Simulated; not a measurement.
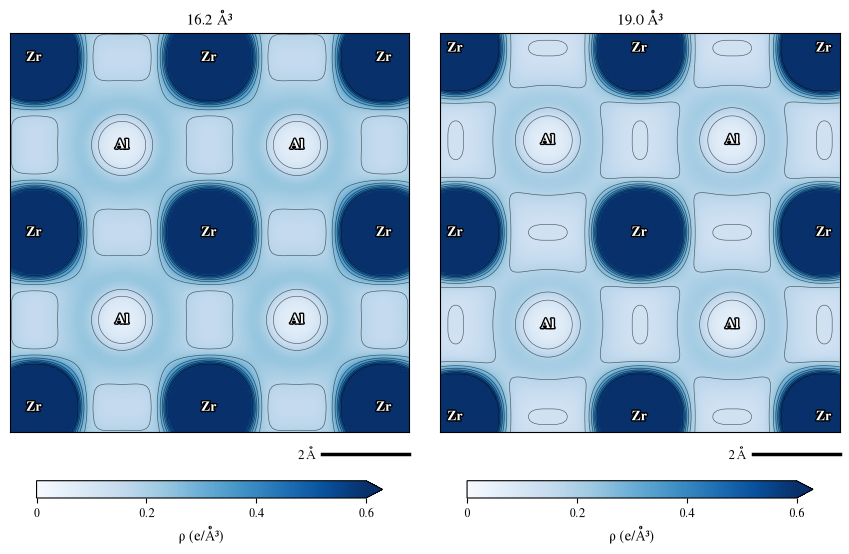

ZrAl$_{3}$. The valence electron density of cells scaled evenly to different volumes (given per atom above each panel), on the (100) plane of each (indices in the axes of the cell below), at one length scale and on one colour scale.

A structure from a database of computed crystals, not necessarily the ambient phase; computed without spin polarisation.

Computed with DFT PBE, scalar-relativistic, plane waves, PAW.

In a PAW calculation such maps are meaningful between the atoms, not at the nuclei.

The largest cell:

```xyz
4
Lattice="4.2371 0.0000 0.0000 0.0000 4.2371 0.0000 0.0000 0.0000 4.2371" Properties=species:S:1:pos:R:3 pbc="T T T"
Zr    0.0000    0.0000    0.0000
Al    0.0000    2.1186    2.1186
Al    2.1186    0.0000    2.1186
Al    2.1186    2.1186    0.0000
```

| volume (Å³/atom) | Zr–Al contact in the plane (Å) | ρ at its midpoint (e/Å³) | pressure (GPa) | 
| --- | --- | --- | --- |
| 16.25 | 2.843 | 0.232 | 7.2 | 
| 16.77 | 2.873 | ? | ? | 
| 19.02 | 2.996 | 0.191 | −8.1 | 

What values belong in the row with question marks?

Answer. Over the known rows ln ρ falls by 1.27 per Å of Zr–Al distance (the line through the two), which gives 0.223 e/Å³ at 2.873 Å; the calculation gives 0.223 e/Å³. For the pressure, a straight line in volume between the neighbouring rows gives 4.3 GPa; the calculation gives 3.3, lower because pressure rises ever faster on compression.

Cost: 3 timed runs behind this (PBE single point; inputs of 4 atoms) took 1.9 s of wall time each, on one thread of AMD EPYC 9R45 (Zen 5). Launch command: `dft run input.yaml --threads 1 --pin off --max-ram 2560MiB --backend cpu --events-out ev --progress --plain --runs-dir out`. The hosts were shared, so the times are rough. The program was a development build.
